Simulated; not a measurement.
# Ti2O: a changed input and its effect

System: Ti2O (P-3m1, 3 atoms in the cell).
Method of run A: DFT, r2SCAN, dispersion d4, plane waves, PAW, no spin polarisation.

The structure derives from an entry of the Crystallography Open Database. Text and figures count atoms from 1; the logs count them from 0 in places.

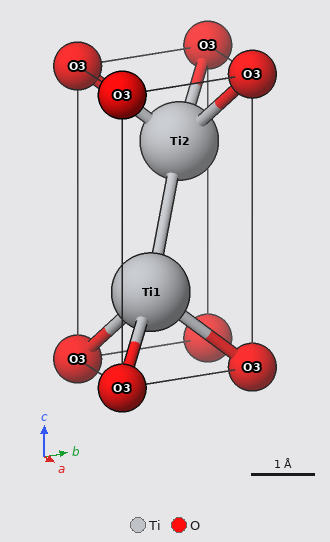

The structure as given in the input (ball-and-stick view of the cell of the calculation, seen slightly off an axis; atoms are numbered from 1 in the order of the input).

### Input, run A
```yaml
crystal:
  lattice:
    - [2.8882416436, 0.0, 0.0]
    - [-1.4441208218, 2.5012906356, 0.0]
    - [0.0, 0.0, 4.7253466108]
  atoms:
    - { symbol: Ti, position: [0.6666666667, 0.3333333333, 0.2704313568] }
    - { symbol: Ti, position: [0.3333333333, 0.6666666667, 0.7295686432] }
    - { symbol: O, position: [0.0, 0.0, 0.0] }
basis:
  ecutwfc: 500
kpoints:
  mp_grid: { grid: [18, 18, 10] }
hamiltonian:
  xc: r2scan
  dispersion: d4
scf:
  occupations: { method: gaussian, width: 0.1 }
  mixing: { algorithm: msr1, beta: 0.2, ndim: 16 }
output:
  forces: true
  eigenvalues: true
  stress: true
```

Launched with:
```bash
dft run input.yaml --threads 1 --pin off --max-ram 2560MiB --backend cpu --events-out ev --progress --plain --runs-dir out
```

Hardware: 1 thread of Intel Xeon @ 2.50GHz (Skylake/Cascade Lake), 192 GiB of memory available, shared host.

### Output, shortened to warnings, some set-up lines, iterations and results (run A)
```
Basis set: ecut = 500 eV, 869 PW (Γ), exchange–correlation on 96×96×144 points (64 copies of the dense FFT grid, shifted against one another)
Symmetry: 12 space group operations
k-points: 330 of 3240
Initial density: superposition of atomic densities (neutral atoms: chi_scale 0, normalization atom), corrected by the library's trained network
[...]
SCF iter   1: F=—  HF=-5580.730074 eV  |F-HF|=—  |Δ(HF+E_count)|=         —  Δρ=2.02e-2  dr2=1.34e-1  dr2_τ=1.17e-1  ethr=1.77e-3  ⟨swp⟩=4.3  Hψ=23813  notcnv=0
SCF iter   2: F=—  HF=-5580.880505 eV  |F-HF|=—  |Δ(HF+E_count)|=   1.50e-1  Δρ=1.63e-2  dr2=9.09e-2  dr2_τ=1.58e-3  ethr=4.48e-4  ⟨swp⟩=2.1  Hψ=11458  notcnv=0  defer=1
SCF iter   3: F=—  HF=-5580.872205 eV  |F-HF|=—  |Δ(HF+E_count)|=   8.30e-3  Δρ=1.20e-2  dr2=3.84e-2  dr2_τ=4.76e-3  ethr=3.03e-4  ⟨swp⟩=2.6  Hψ=10825  notcnv=0  defer=1
SCF iter   4: F=—  HF=-5580.864463 eV  |F-HF|=—  |Δ(HF+E_count)|=   7.74e-3  Δρ=1.83e-3  dr2=1.35e-3  dr2_τ=2.58e-4  ethr=1.28e-4  ⟨swp⟩=2.0  Hψ=11290  notcnv=0
SCF iter   5: F=—  HF=-5580.864353 eV  |F-HF|=—  |Δ(HF+E_count)|=   1.11e-4  Δρ=1.13e-3  dr2=2.75e-4  dr2_τ=3.93e-5  ethr=4.49e-6  ⟨swp⟩=2.0  Hψ=9753  notcnv=0
SCF iter   6: F=—  HF=-5580.864404 eV  |F-HF|=—  |Δ(HF+E_count)|=   5.15e-5  Δρ=4.13e-4  dr2=2.58e-5  dr2_τ=3.41e-6  ethr=9.17e-7  ⟨swp⟩=2.0  Hψ=8357  notcnv=0
SCF iter   7: F=—  HF=-5580.864427 eV  |F-HF|=—  |Δ(HF+E_count)|=   2.31e-5  Δρ=1.35e-4  dr2=3.93e-6  dr2_τ=3.27e-7  ethr=8.60e-8  ⟨swp⟩=2.0  Hψ=8574  notcnv=0
SCF iter   8: F=—  HF=-5580.864430 eV  |F-HF|=—  |Δ(HF+E_count)|=   2.22e-6  Δρ=5.21e-5  dr2=8.32e-7  dr2_τ=3.38e-8  ethr=1.31e-8  ⟨swp⟩=2.9  Hψ=10302  notcnv=0
SCF iter   9: F=-5580.864430 eV  HF=-5580.864430 eV  |F-HF|=2.03e-8  |Δ(HF+E_count)|=   3.15e-8  Δρ=1.19e-5  dr2=4.37e-8  dr2_τ=1.44e-9  ethr=3.33e-10  ⟨swp⟩=3.0  Hψ=22254  …
SCF 1 converged in 9 iterations: F = -5580.864430 eV  dr2 = 4.37e-8
SCF converged after 9 iterations
Free energy (F): -5580.864430 eV
Harris-Foulkes:  -5580.864430 eV  (|F-HF|=2.03e-8)
Internal energy: -5580.860264 eV  (E = F + TS)
E sigma→0 (E₀):  -5580.862347 eV
Entropy (-TS):   -0.004165 eV (-1.388 meV/atom)
Fermi energy:    16.596624 eV
--- Per-component energies (eV) ---
  E_band       = -257.490447
  E_kinetic    = 730.455481
  E_local      = -1660.879420  (includes V_loc(G=0)·N_el)
  E_nonlocal   = 61.474856
  E_hartree    = 680.339858
  E_xc         = -262.922273
  E_vxc        = -376.073533  (∫ρ·V_xc dr)
  E_paw        = -2274.175429  (= ΣΔE_a)
  E_vpaw       = -398.011388  (= ΣTr[D̂ρ^β])
  E_aug_tail   = 0.001185  (compensation charges beyond the density's cutoff)
  E_vtau       = 24.865162  (kinetic-family band-sum trace: ∫τ·v_τ [+ j·A + Jᵃ·Aᵃ] dr)
  E_ewald      = -2854.360190
  E_disp       = -0.255478  (pairwise vdW)
  E_core_change = -0.538855  (= ΣΔE_core)
  E_smearing   = -0.004165  (= −TS)
  E_closure    = -0.000000  (closes the sum)
  Σ components = -5580.864430   (vs F -5580.864430, Δ=0.00e0)
--- Forces (eV/Å), atoms counted from 1 ---
  atom   1  Ti    -0.00000000     0.00000000    -0.01228178
  atom   2  Ti    -0.00000000    -0.00000000     0.01228178
  atom   3  O     -0.00000000     0.00000000     0.00000000
  max |Σ_I F_I| component: 3.70e-17 eV/Å
--- Stress (GPa, compression-positive) ---
       12.814703       0.000000       0.000000
        0.000000      12.814703       0.000000
        0.000000       0.000000      12.596283
  P = ⅓ Tr σ = 12.7419 GPa (127.419 kbar)
```

For run B the input was changed thus:
```diff
-    - [2.8882416436, 0.0, 0.0]
-    - [-1.4441208218, 2.5012906356, 0.0]
-    - [0.0, 0.0, 4.7253466108]
+    - [2.982097849, 0.0, 0.0]
+    - [-1.4910489245, 2.5825724938, 0.0]
+    - [0.0, 0.0, 4.8569799788]
-    - { symbol: Ti, position: [0.6666666667, 0.3333333333, 0.2704313568] }
-    - { symbol: Ti, position: [0.3333333333, 0.6666666667, 0.7295686432] }
+    - { symbol: Ti, position: [0.6666666667, 0.3333333333, 0.2681434445] }
+    - { symbol: Ti, position: [0.3333333333, 0.6666666667, 0.7318565555] }
-  dispersion: d4
-  mixing: { algorithm: msr1, beta: 0.2, ndim: 16 }
+  mixing: { preconditioner: resta }
+  n_extra_bands: 32
```

What does this change do to the results?

The total energies belong to different models, so their difference says nothing on which is more stable or more accurate. The pressure goes from 12.74 to −5.49 GPa. The volume per atom goes from 11.38 to 12.47 Å³. The SCF takes 8 iterations against 9. The plane waves at Γ go from 869 to 977. On the same kind of shared host run B took about 1.8 times as long.

### Output, shortened to warnings, some set-up lines, iterations and results (run B)
```
Basis set: ecut = 500 eV, 977 PW (Γ), exchange–correlation on 96×96×144 points (64 copies of the dense FFT grid, shifted against one another)
Symmetry: 12 space group operations
k-points: 330 of 3240
Initial density: superposition of atomic densities (neutral atoms: chi_scale 0, normalization atom), corrected by the library's trained network
[...]
SCF iter   1: F=—  HF=-5580.577497 eV  |F-HF|=—  |Δ(HF+E_count)|=         —  Δρ=1.94e-2  dr2=1.40e-1  dr2_τ=9.58e-2  ethr=1.77e-3  ⟨swp⟩=5.0  Hψ=66348  notcnv=0  defer=4255
SCF iter   2: F=—  HF=-5580.684742 eV  |F-HF|=—  |Δ(HF+E_count)|=   1.07e-1  Δρ=1.20e-2  dr2=3.75e-2  dr2_τ=7.95e-3  ethr=4.66e-4  ⟨swp⟩=2.0  Hψ=23270  notcnv=0  defer=7750
SCF iter   3: F=—  HF=-5580.678463 eV  |F-HF|=—  |Δ(HF+E_count)|=   6.28e-3  Δρ=4.49e-3  dr2=5.90e-3  dr2_τ=5.89e-4  ethr=1.25e-4  ⟨swp⟩=2.0  Hψ=12728  notcnv=0  defer=7750
SCF iter   4: F=—  HF=-5580.678815 eV  |F-HF|=—  |Δ(HF+E_count)|=   3.52e-4  Δρ=2.38e-3  dr2=1.09e-3  dr2_τ=2.14e-4  ethr=1.97e-5  ⟨swp⟩=1.8  Hψ=11433  notcnv=0  defer=7749
SCF iter   5: F=—  HF=-5580.679132 eV  |F-HF|=—  |Δ(HF+E_count)|=   3.18e-4  Δρ=7.01e-4  dr2=1.16e-4  dr2_τ=1.17e-5  ethr=3.65e-6  ⟨swp⟩=1.3  Hψ=16337  notcnv=0  defer=7745
SCF iter   6: F=—  HF=-5580.679130 eV  |F-HF|=—  |Δ(HF+E_count)|=   2.18e-6  Δρ=1.08e-4  dr2=3.10e-6  dr2_τ=4.73e-7  ethr=3.87e-7  ⟨swp⟩=2.0  Hψ=8989  notcnv=0  defer=7745
SCF iter   7: F=—  HF=-5580.679133 eV  |F-HF|=—  |Δ(HF+E_count)|=   3.47e-6  Δρ=5.11e-5  dr2=6.58e-7  dr2_τ=4.93e-8  ethr=1.03e-8  ⟨swp⟩=2.2  Hψ=10093  notcnv=0  defer=7745
SCF iter   8: F=-5580.679134 eV  HF=-5580.679134 eV  |F-HF|=2.36e-8  |Δ(HF+E_count)|=   1.74e-7  Δρ=8.41e-6  dr2=3.17e-8  dr2_τ=1.95e-9  ethr=3.33e-10  ⟨swp⟩=9.0  Hψ=87075  …
SCF 1 converged in 8 iterations: F = -5580.679134 eV  dr2 = 3.17e-8
SCF converged after 8 iterations
Free energy (F): -5580.679134 eV
Harris-Foulkes:  -5580.679134 eV  (|F-HF|=2.36e-8)
Internal energy: -5580.674114 eV  (E = F + TS)
E sigma→0 (E₀):  -5580.676624 eV
Entropy (-TS):   -0.005019 eV (-1.673 meV/atom)
Fermi energy:    14.973070 eV
--- Per-component energies (eV) ---
  E_band       = -305.504201
  E_kinetic    = 722.780764
  E_local      = -1786.450824  (includes V_loc(G=0)·N_el)
  E_nonlocal   = 61.191550
  E_hartree    = 720.707784
  E_xc         = -260.744446
  E_vxc        = -372.980140  (∫ρ·V_xc dr)
  E_paw        = -2273.000435  (= ΣΔE_a)
  E_vpaw       = -396.269569  (= ΣTr[D̂ρ^β])
  E_aug_tail   = 0.001275  (compensation charges beyond the density's cutoff)
  E_vtau       = 24.805744  (kinetic-family band-sum trace: ∫τ·v_τ [+ j·A + Jᵃ·Aᵃ] dr)
  E_ewald      = -2764.620927
  E_core_change = -0.538855  (= ΣΔE_core)
  E_smearing   = -0.005019  (= −TS)
  E_closure    = -0.000000  (closes the sum)
  Σ components = -5580.679134   (vs F -5580.679134, Δ=0.00e0)
--- Forces (eV/Å), atoms counted from 1 ---
  atom   1  Ti     0.00000000     0.00000000     0.00061687
  atom   2  Ti     0.00000000    -0.00000000    -0.00061687
  atom   3  O     -0.00000000     0.00000000     0.00000000
  max |Σ_I F_I| component: 9.25e-18 eV/Å
--- Stress (GPa, compression-positive) ---
       -5.492898      -0.000000       0.000000
        0.000000      -5.492898       0.000000
        0.000000       0.000000      -5.495859
  P = ⅓ Tr σ = -5.4939 GPa (-54.939 kbar)
```

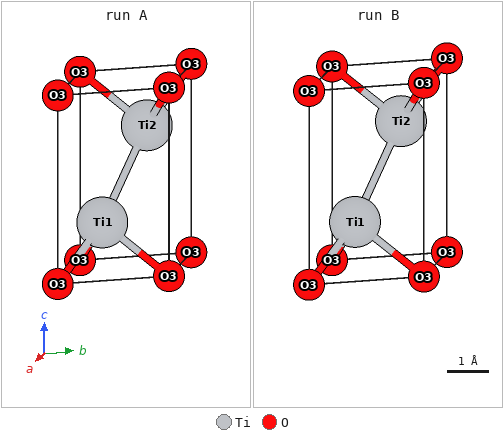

The two input geometries at one scale (ball-and-stick view of the cell of the calculation, seen slightly off an axis). The largest moves relative to the cell, 0.011 Å, are those of Ti1 and Ti2. O stays in place. (The mean shift of all atoms is removed.) Cell: a = b 2.888 → 2.982 Å (+3.2 %), c 4.725 → 4.857 Å (+2.8 %). Volume +9.6 %. Among the contacts that change: Ti1–Ti2 2.736 → 2.835 Å, Ti1–Ti1 2.888 → 2.982 Å, Ti1–O3 2.101 → 2.159 Å.

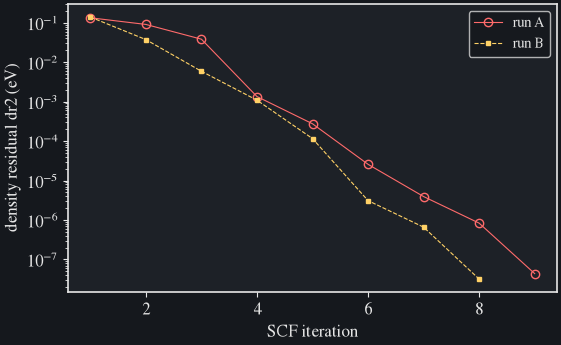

Convergence of the two runs: density residual dr2 against the SCF iteration. Run A takes 9 iterations in all, and run B takes 8.

### The two runs side by side

| quantity | run A | run B |
| --- | --- | --- |
| outcome | converged | converged |
| free energy per atom (eV) | −1860.2881 | −1860.2264 |
| energy per atom, smearing taken to zero (eV) | −1860.2874 | −1860.2255 |
| gap on the mesh (eV) | 0.00 | 0.00 |
| pressure (GPa) | 12.74 | −5.49 |
| volume per atom (Å³) | 11.38 | 12.47 |
| largest force (eV/Å) | 0.012 | 0.001 |
| SCF iterations | 9 | 8 |
| irreducible k-points | 330 | 330 |
| plane waves at Γ | 869 | 977 |
| wall time (shared host) | 29 s | 51 s |

For run A: The cell is under a pressure of 12.7 GPa at this level, so it is not at its volume of zero pressure. For run B: The cell is under a tension of 5.5 GPa at this level, so it is not at its volume of zero pressure.
